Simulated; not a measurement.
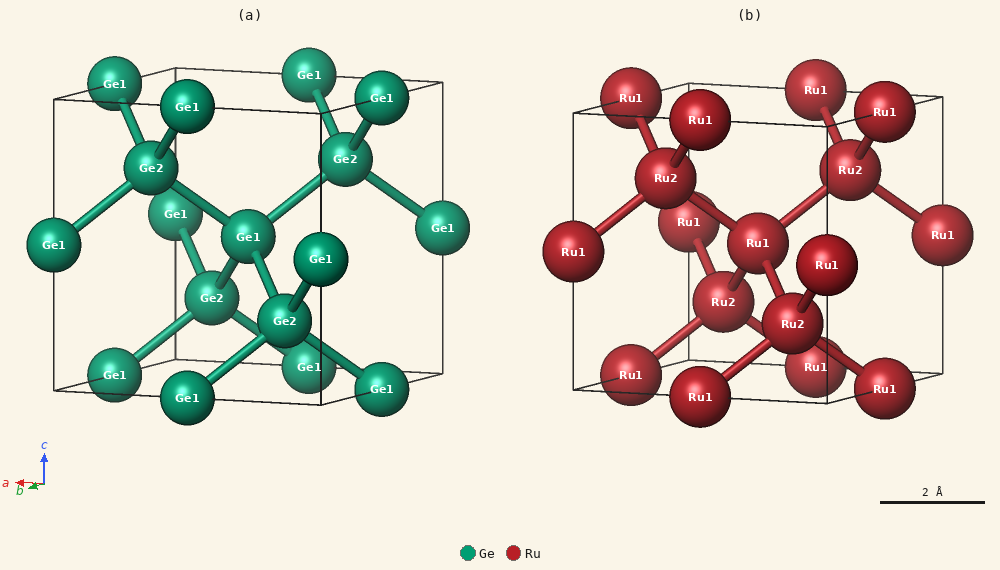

Left: crystalline Ge (set up in Fd-3m). Right: the same structure after one change, at the same scale. Style: ball-and-stick. Shown: the conventional cell (4 times the calculation's cell), from a free direction. Lengths and directions refer to the drawn axes.

Theory: DFT PBEsol, scalar-relativistic, plane waves, PAW. Settings: plane-wave cutoff 420 eV; occupations gaussian; smearing width 0.1 eV; no spin polarisation. The k-mesh is chosen for each cell (12×12×12, 14×14×14).

Q: What was changed?

A: Every germanium atom is replaced by ruthenium, which gives Ru. Cell and atoms are relaxed again (to zero pressure within 0.1 GPa, forces under 0.01 eV/Å).

Q: What does the change do?

A: The volume per atom goes from 22.84 to 19.58 Å³. Cell: a = b = c 5.675 → 5.391 Å (−5.0 %). Volume −14.3 %. The space group stays Fd-3m (No. 227).

Of two of the runs behind this (PBEsol cell relaxation; inputs of 2 atoms), the shorter needed 6.6 s of wall time and the longer 12 s, on one thread of Arm Neoverse V2 or Intel Xeon Platinum 8259CL (Skylake/Cascade Lake). The hosts were shared with other jobs. The program was a development build.
